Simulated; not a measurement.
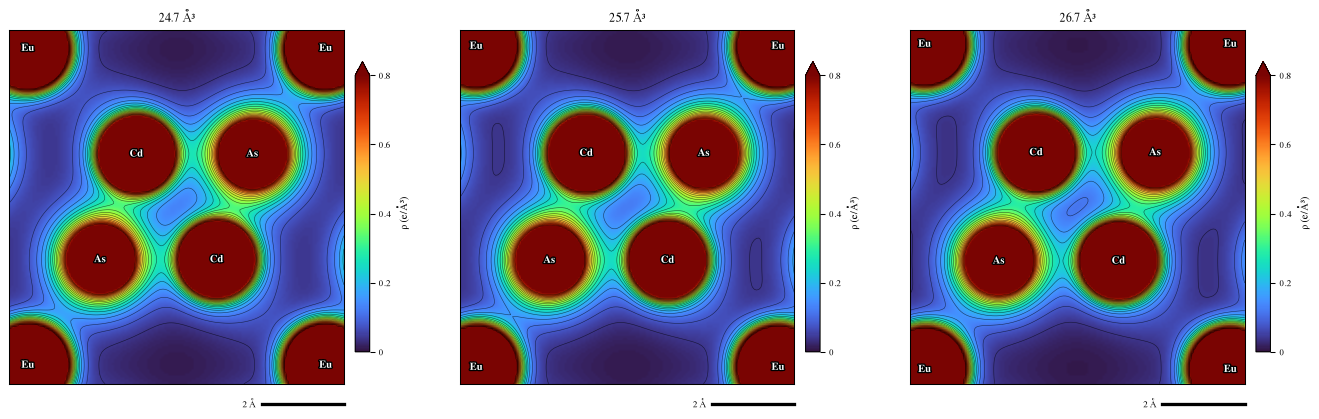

EuCd2As2. The valence electron density of cells scaled evenly to different volumes (given per atom above each panel), on the (110) plane of each (indices in the axes of the cell below), at one length scale and on one colour scale.

A structure from a database of computed crystals, not necessarily the ambient phase; no Hubbard U on the f states and no spin–orbit coupling; spin-polarised.

These are results of Kohn-Sham DFT of a periodic cell, RPBE with D4, built-in PAW, not measurements.

The largest cell:

```
Eu Cd As
1.0
     4.55805    0.00000    0.00000
    -2.27902    3.94738    0.00000
     0.00000    0.00000    7.42030
Eu Cd As
1 2 2
Direct
  0.00000 0.00000 0.00000
  0.33333 0.66667 0.63476
  0.66667 0.33333 0.36524
  0.33333 0.66667 0.24426
  0.66667 0.33333 0.75574
```

| volume (Å³/atom) | Cd–As contact in the plane (Å) | ρ at its midpoint (e/Å³) | pressure (GPa) | largest moment (μB) | 
| --- | --- | --- | --- | --- |
| 24.69 | 2.709 | 0.328 | 0.0 | 6.80 | 
| 25.19 | 2.727 | ? | ? | ? | 
| 25.69 | 2.745 | 0.310 | −2.0 | 6.82 | 
| 26.70 | 2.781 | 0.293 | −3.6 | 6.83 | 

Estimate the missing row, and compare with the calculation.

Over the known rows ln ρ falls by 1.57 per Å of Cd–As distance (a least-squares line), which gives 0.319 e/Å³ at 2.727 Å; the calculation gives 0.319 e/Å³. For the pressure, a straight line in volume between the neighbouring rows gives −1.0 GPa; the calculation gives −1.1. For the largest moment, a straight line in volume between the neighbouring rows gives 6.81 μB; the calculation gives 6.81.

Cost: 4 timed runs behind this (RPBE+D4 single point; inputs of 5 atoms) took 27 to 29 s of wall time each, on 2 threads of Arm Neoverse V1. Launch command: `dft run input.yaml --threads 2 --pin off --max-ram 5120MiB --backend cpu --events-out ev --progress --plain --runs-dir out`. The hosts were shared, and the program was a development build.
